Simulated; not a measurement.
InBi$_{2}$S$_{4}$Br. A set of calculations on one system.

Space group C2/m. The cell comes from a database of computed structures, not from a measurement.

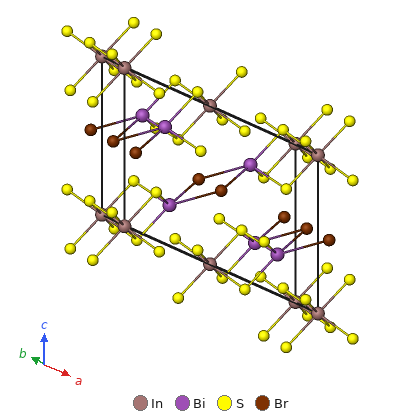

The conventional cell.

```yaml
crystal:
  lattice:
    - [12.77151, 0.00000, 0.00000]
    - [0.00000, 3.94801, 0.00000]
    - [-3.97021, 0.00000, 8.11234]
  atoms:
    - { symbol: In, position: [0.50000, 0.50000, 0.00000] }
    - { symbol: In, position: [0.00000, 0.00000, 0.00000] }
    - { symbol: Bi, position: [0.29094, 0.50000, 0.25750] }
    - { symbol: Bi, position: [0.79094, 0.00000, 0.25750] }
    - { symbol: Bi, position: [0.70906, 0.50000, 0.74250] }
    - { symbol: Bi, position: [0.20906, 0.00000, 0.74250] }
    - { symbol: S, position: [0.33602, 0.50000, 0.69576] }
    - { symbol: S, position: [0.83602, 0.00000, 0.69576] }
    - { symbol: S, position: [0.66397, 0.50000, 0.30424] }
    - { symbol: S, position: [0.16397, 0.00000, 0.30424] }
    - { symbol: S, position: [0.12223, 0.50000, 0.94364] }
    - { symbol: S, position: [0.62223, 0.00000, 0.94364] }
    - { symbol: S, position: [0.87777, 0.50000, 0.05636] }
    - { symbol: S, position: [0.37777, 0.00000, 0.05636] }
    - { symbol: Br, position: [0.00000, 0.50000, 0.50000] }
    - { symbol: Br, position: [0.50000, 0.00000, 0.50000] }
```

These are results of an electronic-structure code, DFT PBE, scalar-relativistic, plane waves, PAW, not measurements.

Core electrons are frozen (PAW), so the maps are meaningful between the atoms, not at the nuclei.

## 1. Bonding charge

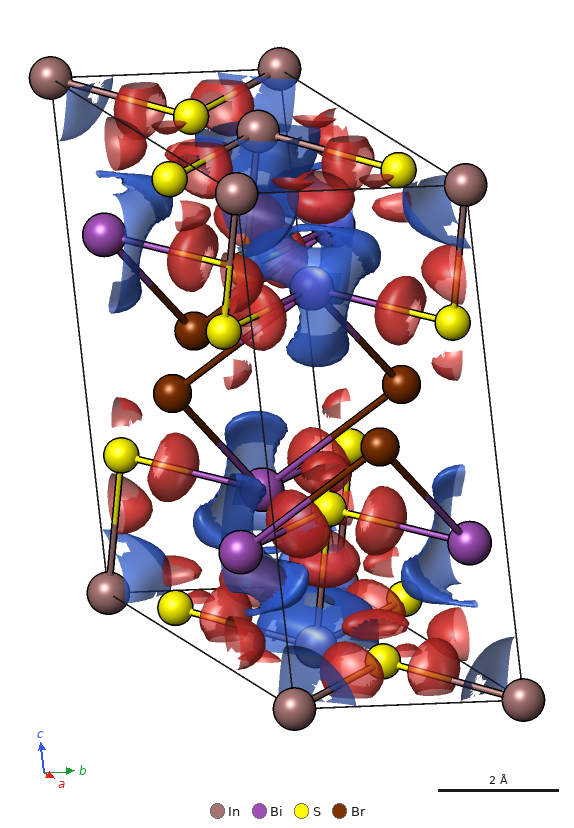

Density of the crystal less the sum of free-atom densities: red surfaces at +0.05 and blue ones at −0.05 e/Å³, in the conventional cell seen slightly off an axis (the regions close to the nuclei are left out). Cores are masked to 0.9 Å (In), 0.9 Å (Bi), 0.7 Å (S) and 0.8 Å (Br).

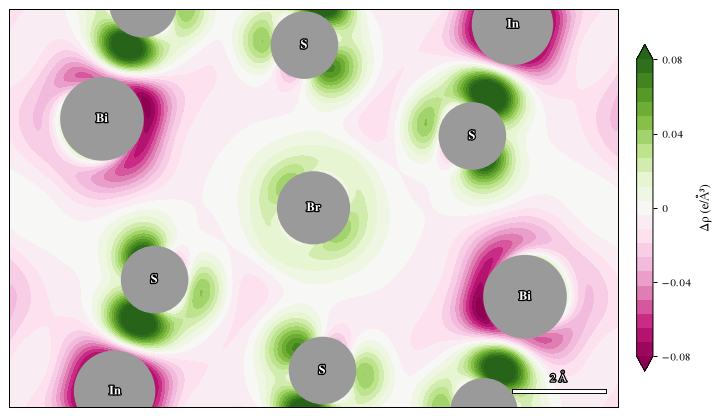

Also shown: a map on the (010) plane of the conventional cell, with grey discs over the atomic cores.

Where does charge go when the atoms form this crystal?

In–S (2.62 Å): Δρ is +0.07 e/Å³ at the midpoint.
- Bi–S (2.70 Å): Δρ is +0.06 e/Å³ at the midpoint.
- Bi–Br (3.27 Å): Δρ is about zero at the midpoint, so little or no bond charge builds up halfway (this contact isn't in the plane drawn).
- Over the whole cell, outside the masked cores, the largest gain, 0.11 e/Å³, lies 1.0 Å from a sulfur nucleus and 1.7 Å from an indium one, and the largest loss lies at the edge of the masked core of Bi.
- In all about 0.23 e an atom is rearranged against the free atoms.
- Bader charges: In +1.31, Bi +1.30, S −0.89 to −0.77 and Br −0.60 e.

## 2. One group of states

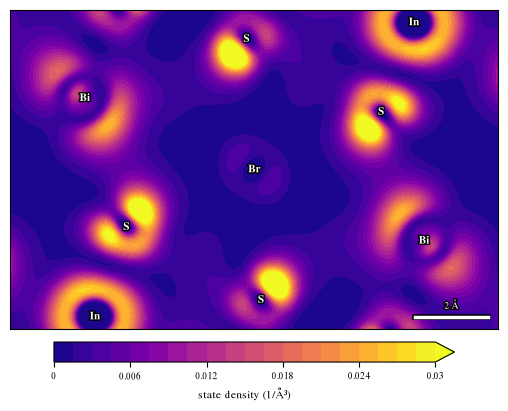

Density of the Kohn–Sham states from +1.6 to +2.2 eV about the valence-band maximum (the bottom of the conduction band), scaled to one electron a cell: a map on the (010) plane of the conventional cell.

Which atoms and orbitals make up these states?

Projected on a minimal set of atomic orbitals (Löwdin), they are S 3p (35 %), Bi 6p (30 %) and In 5s (25 %).
In space (atomic cells sized by Bader volumes) the density divides as S about 55 %, Bi about 25 %, In about 15 % and Br little.
It nearly vanishes midway along the shortest Bi–S contact.

## 3. Change of volume

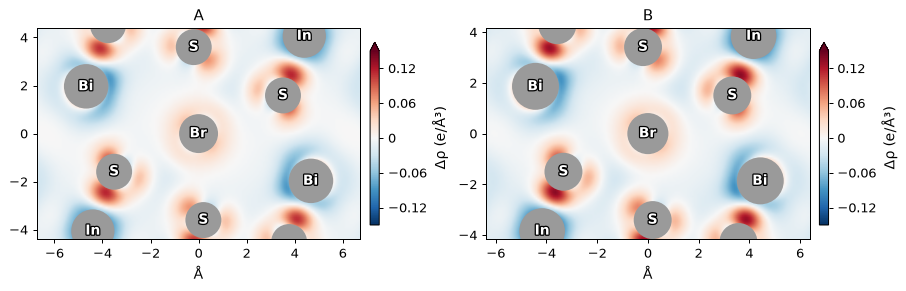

InBi$_{2}$S$_{4}$Br: deformation density on the (010) plane of the conventional cell at two volumes, with the same fractional coordinates and one colour scale. Grey discs cover the cores.

Which panel is the larger cell, by how much, and what changes?

A is the larger cell: B has 85 % of the volume of A.
From A to B, In–S goes from 2.62 to 2.48 Å, and Δρ at its midpoint from +0.07 to +0.08 e/Å³.
From A to B, Bi–S goes from 2.70 to 2.56 Å, and Δρ at its midpoint from +0.06 to +0.07 e/Å³.
The pressure is 0 GPa in A and 15 GPa in B.
Bader charges in A: In +1.31, Bi +1.30, S −0.89 to −0.77 and Br −0.60 e; in B: In +1.35, Bi +1.34, S −0.91 to −0.80 and Br −0.59 e.
The rearranged charge is 0.23 e an atom in A and 0.22 e in B.
The scaled cell isn't relaxed: forces reach 1.6 eV/Å.

## 4. Putting it together

The two pressures give a mean stiffness −ΔP/Δln V of about 90 GPa over this range, with the atoms held at their fractional positions.

Run times: 2.2 min (base cell), 95 s (state densities) and 120 s (scaled cell), on 2 threads of Arm Neoverse N1 (shared host).
